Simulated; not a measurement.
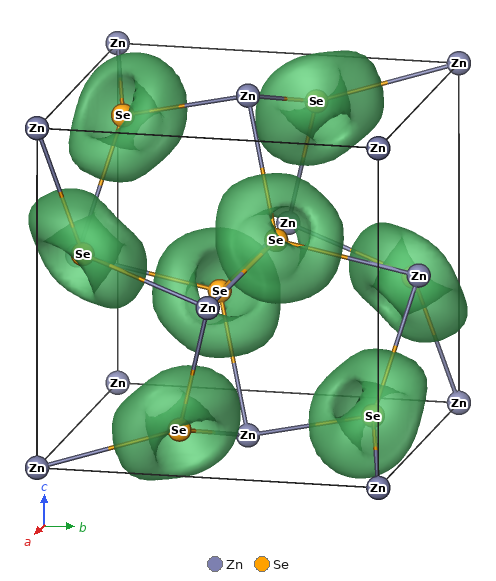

Figure. ZnSe2. Isosurface of the ELF at 0.75 (green), seen slightly off an axis. Core shells and regions of very low density are left out. Sticks mark near contacts.

Space group Pa-3; a cell that goes back to a database of computed crystals (as listed there, or changed since), not necessarily the ambient phase.

All numbers below come from DFT r2SCAN, scalar-relativistic, plane waves, PAW.

Core electrons are frozen (PAW), and the valence fields are smoothed inside the atomic spheres.

> Where are the electrons localised?

At this value the surface marks out eight regions wrapped around Se (the valence shell of each), counted in one cell of 12 atoms. Regions shared between cells count once.

Values along some short contacts:
Se–Se (2.37 Å): the ELF peaks at about 0.75 between the atoms. Zn–Se (2.65 Å): the ELF is about 0.60 at the midpoint.

Time and hardware: a run of the r2SCAN cell relaxation behind this (12 atoms in its input) took 1.7 min of wall time on 2 threads of Intel Xeon Platinum 8259CL (Skylake/Cascade Lake), with a peak memory of 1.3 GiB. The host was shared with other jobs. The program was a development build.
